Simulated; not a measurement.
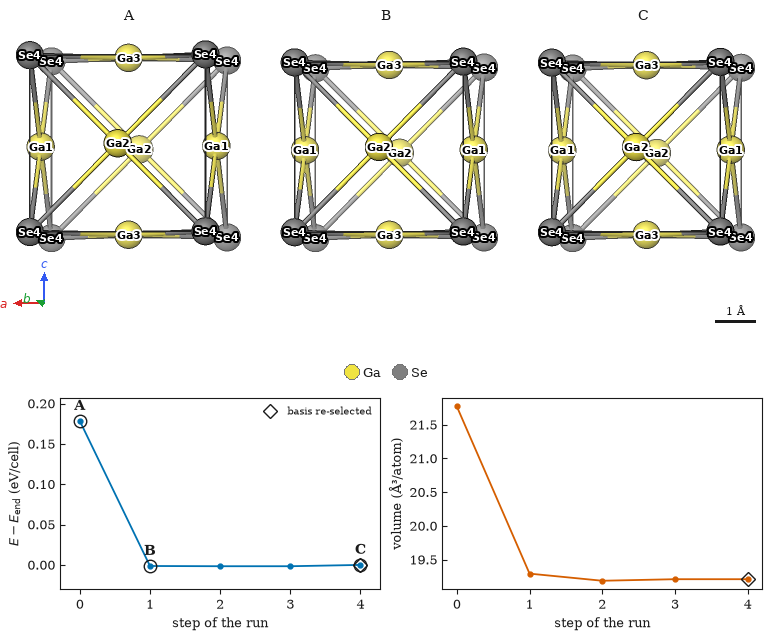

Frames of a relaxation of crystalline Ga$_{3}$Se (set up in Pm-3m), marked on the history of the run. The picture is a ball-and-stick view of the cell of the calculation, seen from a free direction.

Case: relaxed functional: LDA.

These are results of an electronic-structure code, DFT LDA, scalar-relativistic, plane waves, PAW, not measurements.

The input:
```yaml
crystal:
  lattice:
    - [4.432465, 0.0, 0.0]
    - [0.0, 4.432465, 0.0]
    - [0.0, 0.0, 4.432465]
  atoms:
    - { symbol: Ga, position: [0.0, 0.5, 0.5] }
    - { symbol: Ga, position: [0.5, 0.0, 0.5] }
    - { symbol: Ga, position: [0.5, 0.5, 0.0] }
    - { symbol: Se, position: [0.0, 0.0, 0.0] }
basis:
  ecutwfc: 420
kpoints:
  mp_grid: { grid: [10, 10, 10] }
hamiltonian:
  xc: lda
scf:
  occupations: { method: gaussian, width: 0.1 }
output:
  forces: true
  stress: true
  eigenvalues: true
relax:
  adjacent_minimum: "off"
  f_tol: 0.01
  max_steps: 60
  cell: { stress_tol: 0.05 }
```

Launched with:
```bash
dft run input.yaml --threads 1 --pin off --max-ram 2560MiB --backend cpu --events-out ev --progress --plain --runs-dir out
```

What happens along the run?

Answer. No atom moves by more than 0.005 Å relative to the cell. The drawn cell changes as follows: a = b = c 4.432 → 4.251 Å (−4.1 %); the volume changes by −11.8 %. Among the contacts that change: Ga1–Se4 3.134 → 3.006 Å. The space group stays Pm-3m (No. 221). After 3 accepted moves (4 points after the start) the energy has fallen by 0.178 eV per cell of the calculation. All forces vanish by symmetry, so only the cell relaxes. Pressure: −4.97 GPa at the start and 0.00 GPa at the end. At 1 point the geometry stayed and the basis and grid were re-selected for the new cell (energy shift of 1.6 meV per cell of the calculation at most each time). Energy changes below include the shifts from bases selected anew. From step 0 to 1: volume −11.4 %, energy −0.180 eV per cell of the calculation. From step 1 to 4: volume −0.4 %, energy +1.3 meV per cell of the calculation.

Run time: the LDA cell relaxation behind this (4 atoms in its input) took 93 s of wall time on one thread of Intel Xeon at 2.5 GHz (Skylake/Cascade Lake), with a peak memory of 0.45 GiB. The host was shared with other jobs. The program was a development build.
